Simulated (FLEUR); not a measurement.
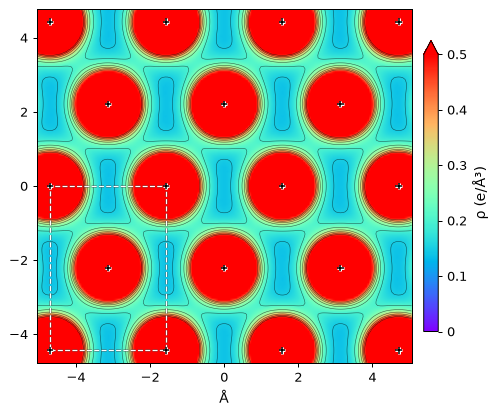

The electron density on a plane through atoms (crosses mark nuclei in the plane).

Level of theory: Kohn-Sham DFT of a periodic cell, PBE, all-electron (FLEUR).

Candidates:
A. NiO2, a = 2.80 Å, b = 2.80 Å, c = 4.62 Å, α = 90.00°, β = 90.00°, γ = 120.00°. Space group P-3m1; a cell that goes back to a database of computed crystals (as listed there, or changed since), not necessarily the ambient phase; spin-polarised.
B. PbI2, a = 4.55 Å, b = 4.55 Å, c = 6.98 Å, α = 90.00°, β = 90.00°, γ = 120.00°. Space group P-3m1.
C. Zn, a = 3.14 Å, b = 3.14 Å, c = 3.14 Å, α = 90.00°, β = 90.00°, γ = 90.00°. Space group Im-3m; a cell that goes back to a database of computed crystals (as listed there, or changed since), not necessarily the ambient phase.

> Which candidate gave the map?

Candidate C: Zn on the (011̄) plane of the conventional cell, which holds Zn. Zn–Zn (2.72 Å): the density is about 0.21 e/Å³ at the midpoint.

Timing: 3 timed runs behind this (PBE single point) took 21 s to 5.8 min of wall time each, on one thread of various Arm Neoverse and Intel Xeon processors. Launch command: `inpgen -f crystal.txt -profile fastHighL; fleur_MPI`. The hosts were shared with other jobs, which can slow a run.
